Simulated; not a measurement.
System AlN (space group P6_3mc, No. 186); source of the atomic positions: coordinates from a relaxation with DFT PBE, scalar-relativistic, plane waves, PAW.

```yaml
crystal:
  lattice:
    - [3.13021, 0.00000, 0.00000]
    - [-1.56510, 2.71084, 0.00000]
    - [0.00000, 0.00000, 5.01804]
  atoms:
    - { symbol: Al, position: [0.66667, 0.33333, 0.49923] }
    - { symbol: Al, position: [0.33333, 0.66667, 0.99923] }
    - { symbol: N, position: [0.66667, 0.33333, 0.88077] }
    - { symbol: N, position: [0.33333, 0.66667, 0.38077] }
```

Bonds are taken as Al–N below 2.2 Å; no other contact counts. Simplification: prune 0- and 1-connected atoms, fold 2-connected ones into links.

What net does this leave?

The result is a uninodal 4-connected, three-periodic net: Al and N are 4-connected nodes. It is the lon net, known from lonsdaleite, wurtzite and tridymite. It is a single net, without interpenetration.

| node | links | point symbol | coordination sequence |
| --- | --- | --- | --- |
| Al and N | 4 | 6⁶ | 4 12 25 44 67 96 130 170 214 264 |

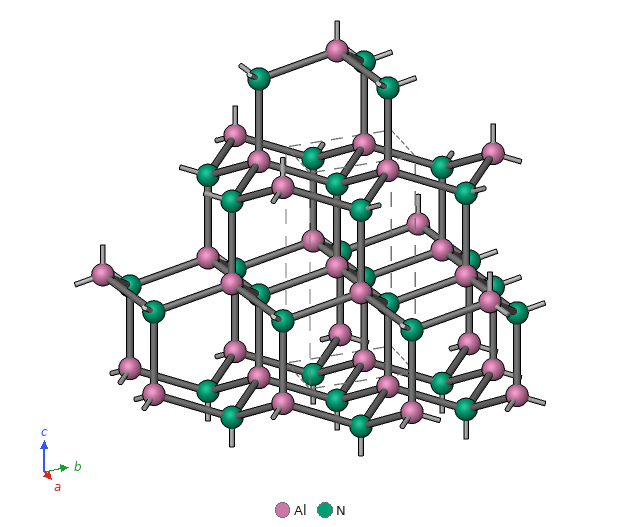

Nodes are coloured by element. Edges to nodes outside the piece are drawn as stubs.

Run time: a run of the PBE cell relaxation behind this (4 atoms in its input) took 4.9 s (wall time) on 4 threads of Arm Neoverse V1, with a peak memory of 0.37 GiB. Command: `dft run input.yaml --threads 4 --pin off --max-ram 8192MiB --backend cpu --events-out ev --progress --plain --runs-dir out`. The host was shared with other jobs. The program was a development build.
